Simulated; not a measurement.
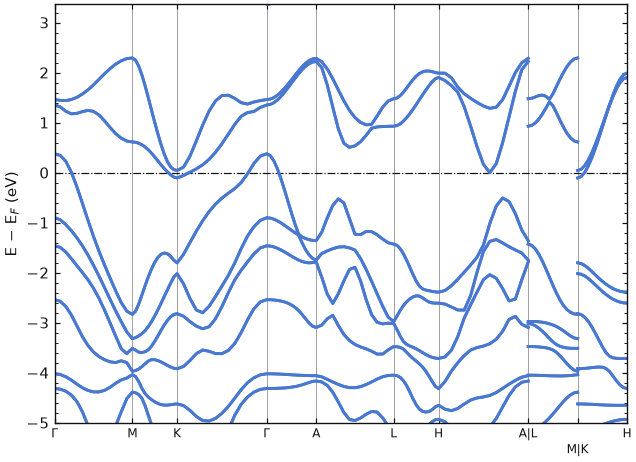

Band structure. Energies are counted from the Fermi level.

**Which Bravais lattice do the labels of the path belong to?**

A hexagonal (primitive) lattice: the path Γ–M–K–Γ–A–L–H–A|L–M|K–H runs through the special points of its Brillouin zone.

The material is CdI2-type PtSe2, space group P-3m1, 3 atoms in the cell; a = 3.724 Å, c = 5.062 Å (hexagonal axes).

PBEsol, built-in PAW, spin-orbit coupling, no magnetisation, 8×8×5 k mesh, 420 eV cutoff, Fermi-Dirac smearing of 0.05 eV.

**Does this material conduct, going by its bands?**

A metal: bands cross the Fermi level along this path.

**Which levels at M lie nearest to the Fermi level?**

At M the nearest levels lie 2.83 eV below and 0.61 eV above the Fermi level.

The PAW data sets were made with another functional. The k mesh is thin for a metal, so its Fermi level is uncertain. Bands are joined in order of energy, so crossings between the computed points show as kinks or gaps.

The PBEsol band structure with spin-orbit coupling behind this (3 atoms in its input) took 56 s on 2 threads of Arm Neoverse V2, with a peak memory of 0.71 GiB. The host was shared, so the time is rough. The program was a development build.
